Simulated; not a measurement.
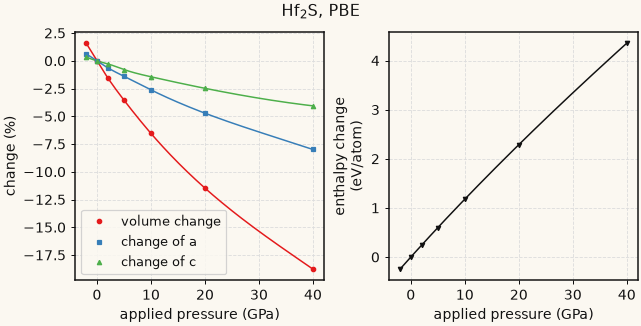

The figure shows the volume change, change of a, change of c and enthalpy change against applied pressure for Hf₂S, space group P6_3/mmc (No. 194).

Structure:
```cif
data_structure
_symmetry_space_group_name_H-M 'P 1'
_symmetry_Int_Tables_number 1
_cell_length_a 3.3882
_cell_length_b 3.3881
_cell_length_c 11.8050
_cell_angle_alpha 90.000
_cell_angle_beta 90.000
_cell_angle_gamma 120.001
_cell_volume 117.36
loop_
_atom_site_label
_atom_site_type_symbol
_atom_site_fract_x
_atom_site_fract_y
_atom_site_fract_z
_atom_site_occupancy
Hf1 Hf 0.66667 0.33333 0.89940 1
Hf2 Hf 0.33333 0.66667 0.39940 1
Hf3 Hf 0.66667 0.33333 0.60060 1
Hf4 Hf 0.33333 0.66667 0.10060 1
S1 S 0.00000 0.00000 0.75000 1
S2 S 0.00000 0.00000 0.25000 1
```

Calculation: volume, enthalpy and cell of a crystal along a series of hydrostatic pressures at zero temperature, keeping its symmetry; changes are against the given cell; the k mesh follows the cell and the gap; plane waves with PAW datasets, Γ-centred k mesh; energies extrapolated to zero smearing. Level: PBE, no spin polarisation.

```json
{"setting": "wave cutoff", "value": "420 eV"}
{"setting": "occupations", "value": "Gaussian"}
{"setting": "k mesh at zero pressure", "value": "12×12×4"}
{"setting": "smearing width at zero pressure", "value": "0.1 eV"}
```

The change of b equals the change of a.

**What does the volume change do across the range?**

It falls from 1.59 % at applied pressure −2 GPa to −18.77 % at 40 GPa.

**How does the change of a vary with applied pressure?**

It falls from 0.61 % at applied pressure −2 GPa to −7.99 % at 40 GPa.

**What does the change of c do across the range?**

It falls from 0.36 % at applied pressure −2 GPa to −4.06 % at 40 GPa.

Time and hardware: 7 timed runs behind this (inputs of 6 atoms) took 2.4 to 4.1 min of wall time each (median 2.8 min), on one thread of Arm Neoverse V1 or Intel Xeon Platinum 8175M (Skylake/Cascade Lake). For example: PBE cell relaxation, 4.1 min. Launch command: `dft run input.yaml --threads 1 --pin off --max-ram 2560MiB --backend cpu --events-out ev --progress --plain --runs-dir out`. The hosts were shared, so the times are rough. The program was a development build.
